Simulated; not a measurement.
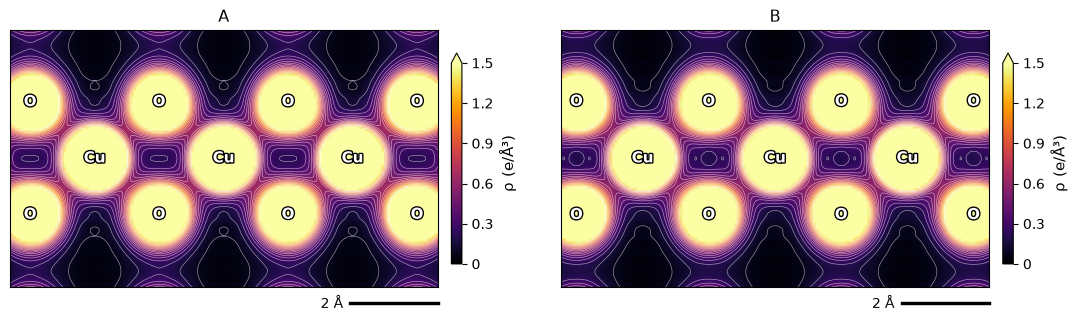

CuO. The valence electron density of two cells that differ in size and shape, on the (010) plane of each (indices in the axes of the calculation cell), at one length scale and on one colour scale; one has 11.2 and the other 11.9 Å³ an atom.

Theory: DFT PBE, scalar-relativistic, plane waves, PAW.

The larger cell:

```
CELL_PARAMETERS angstrom
2.13445 -2.13960 0.16732
2.13445 2.13960 0.16732
-0.40549 0.00000 5.16629
ATOMIC_POSITIONS crystal
Cu 0.00000 0.50000 0.00000
Cu 0.50000 0.00000 0.50000
O 0.50003 0.49997 0.25000
O 0.49997 0.50003 0.75000
```

The smaller cell: a = 2.949 Å, b = 2.949 Å, c = 5.151 Å, α = 90.01°, β = 90.01°, γ = 89.85°.

**Which panel shows the smaller cell, and what does the compression change?**

Panel A is the smaller cell, by 6 % in volume. From the larger cell to the smaller, the shortest Cu–O contact goes from 1.99 to 1.96 Å, and the density at its midpoint from 0.59 to 0.64 e/Å³; the pressure goes from −7 to 0.0 GPa.

Time and hardware: one of the runs behind this, the PBE cell relaxation (4 atoms in its input), took 29 s (wall time) on one thread of Intel Xeon 6975P-C (Granite Rapids). The host was shared, so the time is rough. The program was a development build.
